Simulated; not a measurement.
```xyz
10
Lattice="3.8453 0.0000 0.0000 0.0000 3.8453 0.0000 0.0000 0.0000 23.6228" Properties=species:S:1:pos:R:3 pbc="T T T"
Ti    1.9227    1.9227    7.5000
Al    0.0000    0.0000    7.5000
Al    0.0000    1.9227    9.6556
Al    1.9227    0.0000    9.6556
Ti    0.0000    0.0000   11.8114
Al    1.9227    1.9227   11.8114
Al    1.9227    0.0000   13.9672
Al    0.0000    1.9227   13.9672
Ti    1.9227    1.9227   16.1228
Al    0.0000    0.0000   16.1228
```

Not relaxed (largest force 0.3 eV/Å); computed without spin polarisation.

All numbers below come from an electronic-structure code, DFT PBE, scalar-relativistic, plane waves, PAW.

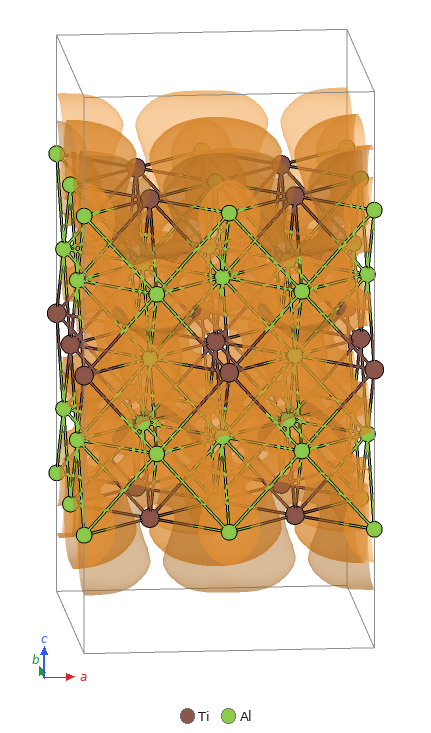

Ti$_{3}$Al$_{7}$ (slab). Isosurface of the electron localisation function at 0.6 (orange), seen at an oblique angle. Only the valence region is drawn (cores and ρ < 0.01 e/Å³ removed). Sticks mark near contacts.

### Describe the localisation domains.

The surface consists of sheets that run through the cell in two directions, counted in one cell of 10 atoms. Counts are for one cell; the picture repeats the cell along the surface.

Values along some short contacts:
Ti–Al (2.72 Å): the ELF is about 0.40 at the midpoint. Al–Al (2.72 Å): the ELF peaks at about 0.70 between the atoms.

The PBE single point behind this (10 atoms in its input) needed 47 s of wall time on one thread of Intel Xeon at 2.5 GHz (Skylake/Cascade Lake), with a peak memory of 0.55 GiB. The command was `dft run input.yaml --threads 1 --pin off --max-ram 2560MiB --backend cpu --events-out ev --progress --plain --runs-dir out`. The host was shared, and the program was a development build.
